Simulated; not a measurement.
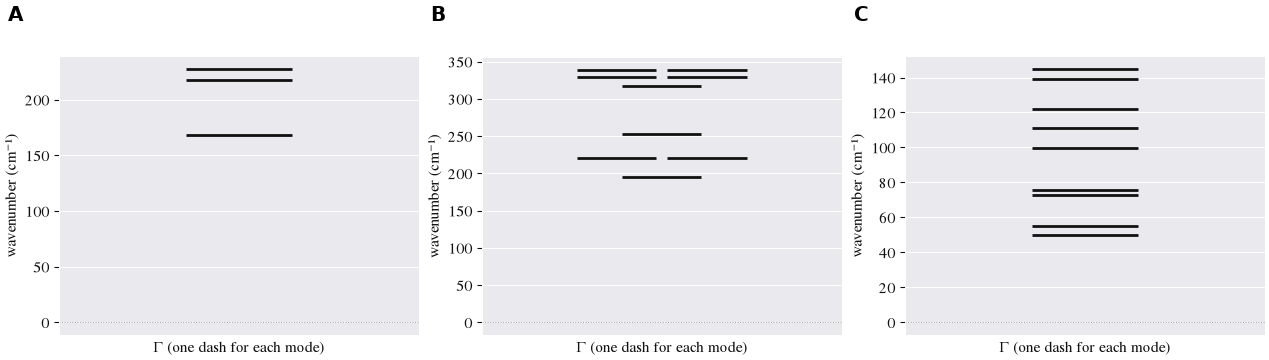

Each panel shows the zone-centre optical phonon frequencies (the three acoustic modes are left out) for one of these solids: CdAg, Pmma (No. 51), 19.4 Å³/atom; TiAl₃, I4/mmm (No. 139), 16.0 Å³/atom; TiMo, Cmmm (No. 65), 16.0 Å³/atom.

How it was computed, with an electronic-structure code: harmonic phonon frequencies at the zone centre with atoms at rest in the given cell, without the long-range term of polar modes, the three translations left out, imaginary frequencies are negative; plane waves with PAW datasets, Γ-centred k mesh. Level: PBE, no spin polarisation.

**Which panel belongs to which solid?**

A is TiMo (modes from 168.0 to 227.9 cm⁻¹); B is TiAl₃ (modes from 195.0 to 339.3 cm⁻¹); C is CdAg (modes from 49.8 to 145.1 cm⁻¹).

For CdAg, limits of the calculation: metal sensitive to the k mesh.

For TiAl₃, limits of the calculation: metal sensitive to the k mesh.

For TiMo, limits of the calculation: metal sensitive to the k mesh.

Run times: 3 timed runs behind this (PBE phonon) took 4.9 to 45 min of wall time each, on one thread of Arm Neoverse N1 or Intel Xeon at 2.7 GHz. The hosts were shared with other jobs. The program was a development build.
